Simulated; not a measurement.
ZrSe2

```xyz
3
Lattice="3.7980 0.0000 0.0000 -1.8990 3.2892 0.0000 0.0000 0.0000 6.1920" Properties=species:S:1:pos:R:3 pbc="T T T"
Zr    0.0000    0.0000    0.0000
Se    0.0000    2.1928    1.5480
Se    1.8990    1.0964    4.6440
```

Space group P-3m1.

Method: DFT, PBE, PAW with the program's default frozen-core files, scalar-relativistic.

**What can the converged valence pseudo-density and electron localisation function tell about the bonding?**

Zr–Se (2.68 Å): ρ is about 0.4 e/Å³ halfway; the ELF is about 0.45 at the midpoint.

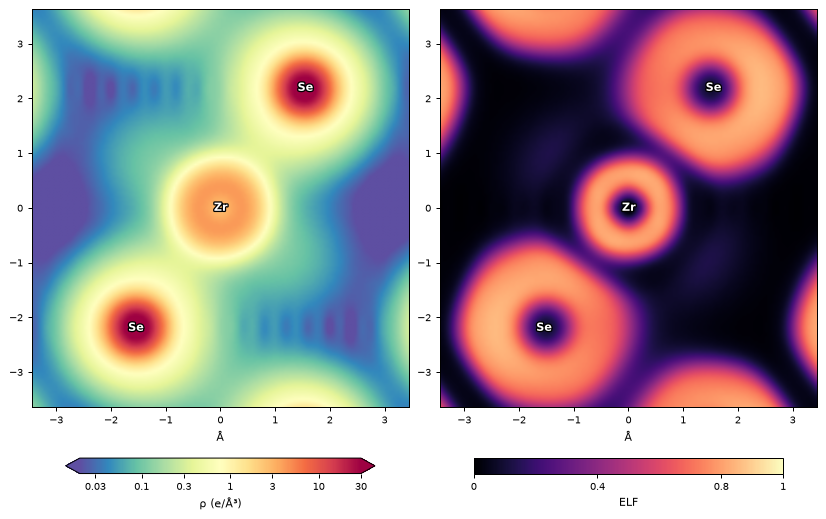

Computed valence pseudo-density and electron localisation function on the (110) plane of the conventional cell, in this order. 

In a PAW calculation such maps are meaningful between the atoms, not at the nuclei.

Run time: the run behind this (3 atoms in its input) took 30 s (wall time) on one thread of Arm Neoverse V2, with a peak memory of 0.44 GiB. The host was shared, so the time is rough. The program was a development build.
